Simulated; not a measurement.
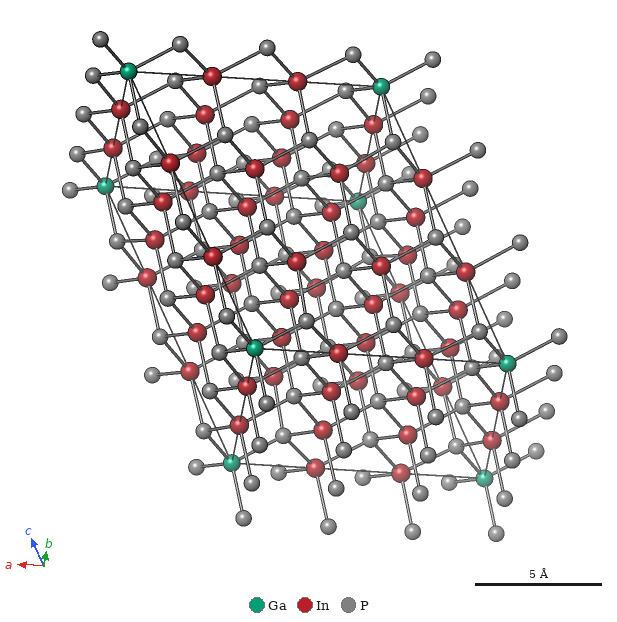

A ball-and-stick rendering, viewed from a general direction. The parallelepiped is the simulation cell. Some atoms of the next cells are drawn as well.

The composition is In₂₆GaP₂₇.

### What are the neighbours of Ga?

Four P in a tetrahedral arrangement at about 2.4 Å.

### How many neighbours does In have, and of what kind?

Each In has four P in a tetrahedral arrangement at about 2.5 Å.

### How far does the bonding extend?

The bonds build a three-dimensional framework.

Provenance: a structure as deposited in the Crystallography Open Database, repeated into a supercell with a point defect put in. The atoms were relaxed in a fixed cell with the program, DFT, PBE, plane-wave PAW, scalar-relativistic, frozen cores.

The run behind this (54 atoms in its input) took 4.6 min on 4 threads of Intel Xeon Platinum 8259CL (Skylake/Cascade Lake), with a peak memory of 6.5 GiB. The host was shared, so the time is rough. The program was a development build.
